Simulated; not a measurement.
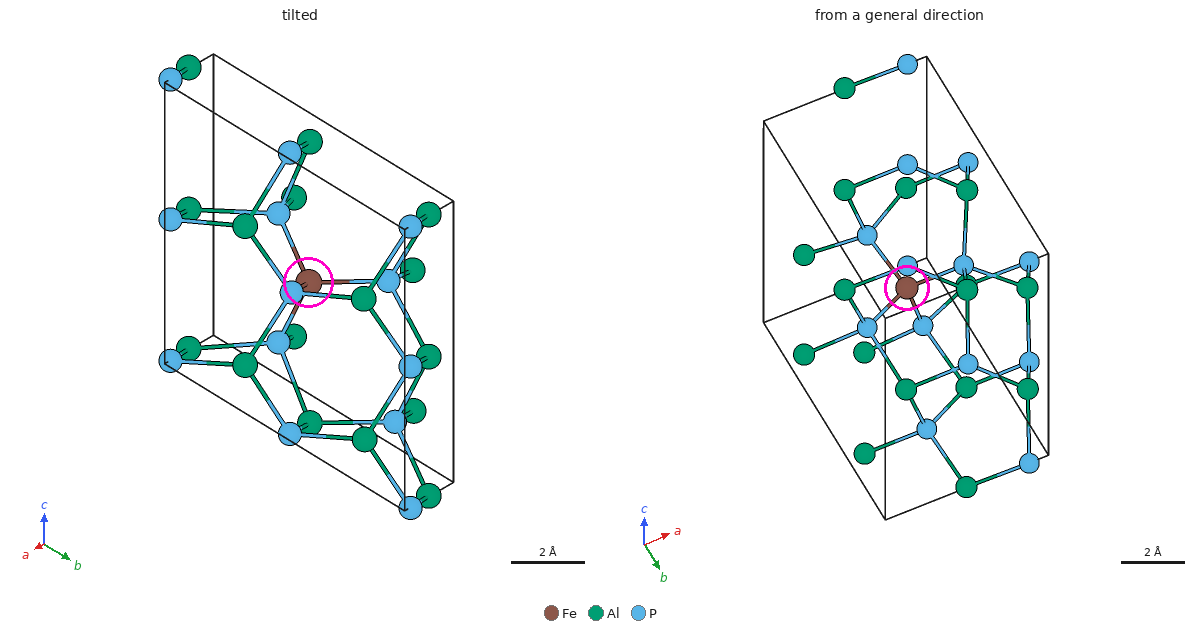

Ball-and-stick drawing of the structure, looking slightly off an axis and from a general direction. The parallelepiped is the supercell. The host is AlP, in a cell of 16 sites, and the cell is neutral. A ring marks the defect's site.

Q: What imperfection does the supercell contain?

A: Iron on an aluminium site (a substitutional impurity). It is bonded to four P in a tetrahedral arrangement at about 2.2 Å.

Run with DFT PBE, scalar-relativistic, plane waves, PAW and these settings: an energy cutoff of 420 eV, k-points on a 1×1×1 grid, Gaussian smearing of 0.01 eV, collinear spins.

Q: Does the defect carry a magnetic moment?

A: Yes, a net moment of 1.0 μB per cell in this solution.

The atoms were relaxed in the host's cell with DFT PBE, scalar-relativistic, plane waves, PAW.

A run of the PBE relaxation behind this (16 atoms in its input) took 7.1 s of wall time on 4 threads of Arm Neoverse V2, with a peak memory of 0.45 GiB. The machine was shared, so the time is rough. The program was a development build.
